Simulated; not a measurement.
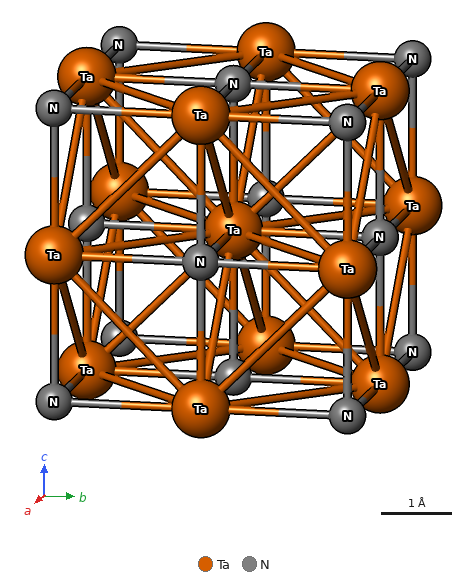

Phonons of a crystal of TaN relaxed at 6 GPa, space group Fm-3m (No. 225), at the zone centre. Style: ball-and-stick. Shown: the conventional cell (4 times the calculation's cell), slightly off an axis. Lengths and directions refer to the drawn axes.

All numbers below come from DFT PBEsol, scalar-relativistic, plane waves, PAW.

Input file:
```yaml
crystal:
  lattice:
    - [0.0, 2.1765844918, 2.1765844918]
    - [2.1765844918, 0.0, 2.1765844918]
    - [2.1765844918, 2.1765844918, 0.0]
  atoms:
    - { symbol: Ta, position: [0.5, 0.5, 0.5] }
    - { symbol: "N", position: [0.0, 0.0, 0.0] }
basis:
  ecutwfc: 420
kpoints:
  mp_grid: { grid: [16, 16, 16] }
hamiltonian:
  xc: pbesol
scf:
  occupations: { method: fermi_dirac, width: 0.15 }
output:
  eigenvalues: true
phonons:
  method: dfpt
  eigenvectors: true
```

Command:
```bash
dft run input.yaml --threads 1 --pin off --max-ram 3072MiB --backend cpu --events-out ev --progress --plain --runs-dir out
```

The frequencies depend somewhat on the k-mesh and the smearing.

> List the optical modes.

The calculation's cell holds 2 atoms, so there are 3 optical modes, in 1 level. The optical modes span T₁u. No level is unstable.

```tsv
level	symmetry	frequency (cm⁻¹)	activity
1	T₁u	431	infrared-active
```

In this calculation the crystal has no gap, so free carriers would screen its infrared response.

The modes drawn as arrows (one member of each degenerate set):

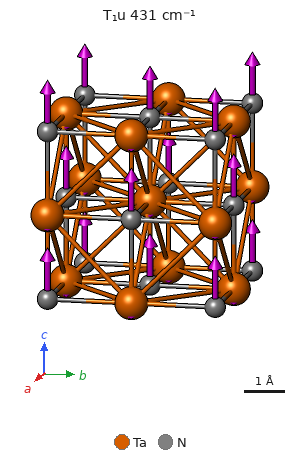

Run time: the PBEsol phonon run behind this took 23 s of wall time on one thread of AMD EPYC 7R43 (Zen 3), with a peak memory of 0.63 GiB. The host was shared, so the time is rough. The program was a development build.
